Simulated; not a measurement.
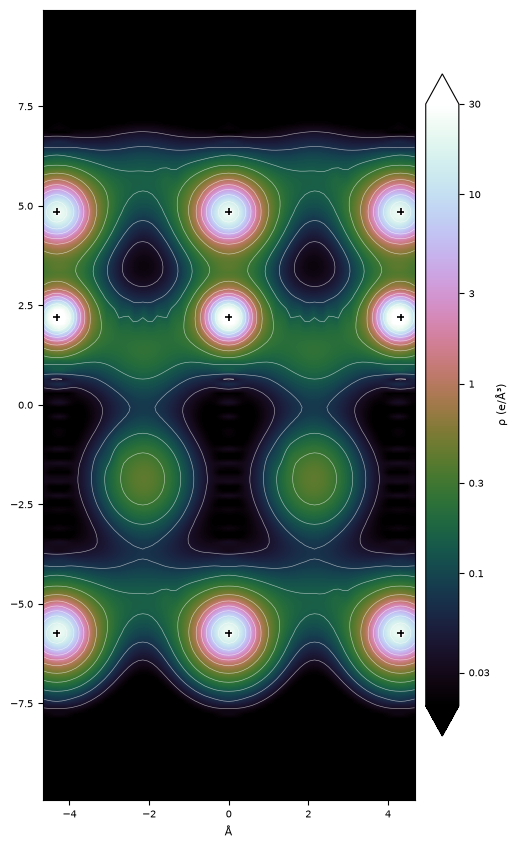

The valence electron density on a plane through atoms (crosses mark nuclei in the plane).

All numbers below come from DFT PBEsol, scalar-relativistic, plane waves, PAW.

Candidates:
A. GaSb (slab), a = 4.32 Å, b = 4.32 Å, c = 26.47 Å, α = 90.00°, β = 90.00°, γ = 120.00°. Not relaxed (largest force 0.5 eV/Å).
B. C, a = 3.55 Å, b = 3.55 Å, c = 3.55 Å, α = 90.00°, β = 90.00°, γ = 90.00°. Space group Fd-3m.
C. ZnSe, a = 5.63 Å, b = 5.63 Å, c = 5.63 Å, α = 90.00°, β = 90.00°, γ = 90.00°. Space group F-43m; a cell that goes back to a database of computed crystals (as listed there, or changed since), not necessarily the ambient phase.

> Which system is this?

Candidate A: GaSb on the (100) plane of the calculation cell, a cut from vacuum to vacuum, which holds Sb and Ga. Ga–Sb (2.65 Å): ρ at the midpoint is about 0.41 e/Å³, with its minimum of 0.36 e/Å³ about 1.1 Å from Ga.

Time and hardware: 3 timed runs behind this (inputs of 2 to 8 atoms) took 2 to 46 s of wall time each, on one thread of Intel Xeon 6975P-C (Granite Rapids) or Intel Xeon Platinum 8259CL (Skylake/Cascade Lake). The hosts were shared, and the program was a development build.
